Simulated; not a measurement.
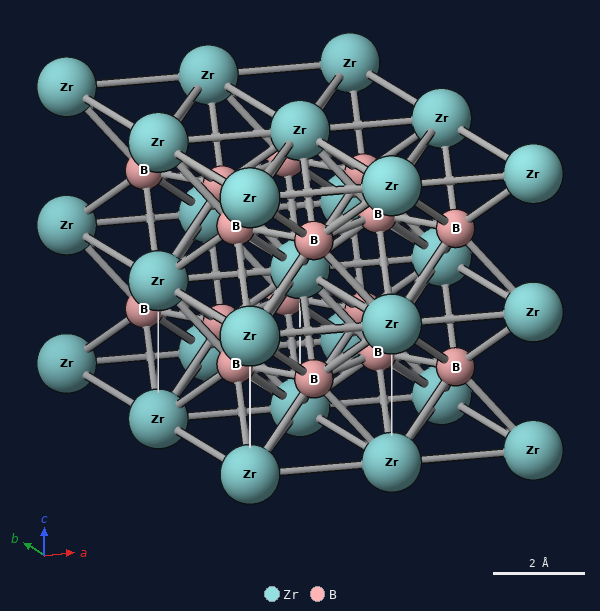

This is a symmetric starting cell of ZrB2. The picture is a ball-and-stick view of the cell of the calculation, repeated 2 × 2 × 2 with one cell outlined, seen from a free direction.

Theory: DFT r2SCAN, scalar-relativistic, plane waves, PAW. Set-up: plane-wave cutoff 500 eV; k-point mesh 15 × 15 × 12; occupations gaussian; smearing width 0.1 eV; no spin polarisation.

Change: The cell is strained by −3.0 % along c and none across it (volume −3.1 %), the atoms keeping their fractional coordinates. No relaxation follows. The starting cell wasn't computed here and needn't be at equilibrium, so pressure and forces aren't due to the change alone.

Predict the response.

The pressure is 10.6 GPa (not all of it need come from the change, since the unchanged cell can be under pressure at this level too). The principal stresses (compression positive) are 19.4 GPa along c and 6.2 GPa across it. All forces vanish by symmetry. Near-neighbour distances before and after: B–Zr 2.537 → 2.500 Å. The space group stays P6/mmm (No. 191).

Drawn alike, the variant:

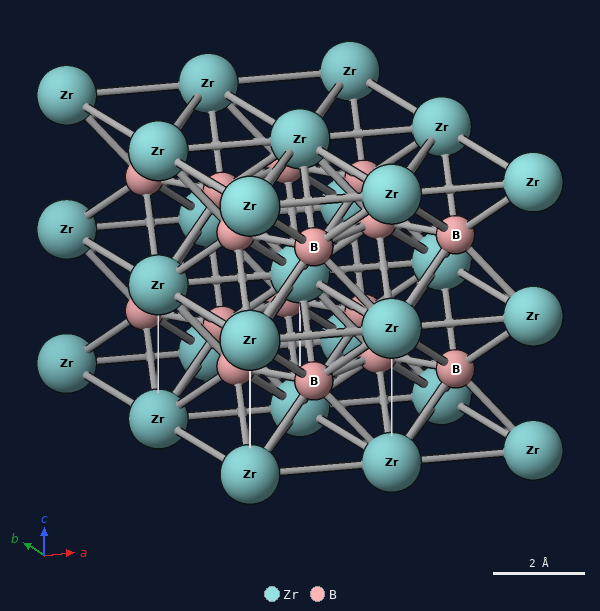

Cost: the r2SCAN single point behind this (3 atoms in its input) needed 19 s on one thread (processor not recorded). Command: `dft run input.yaml --threads 1 --pin off --max-ram 1331MiB --backend cpu --events-out ev --progress --plain --runs-dir out`. The program was a development build.
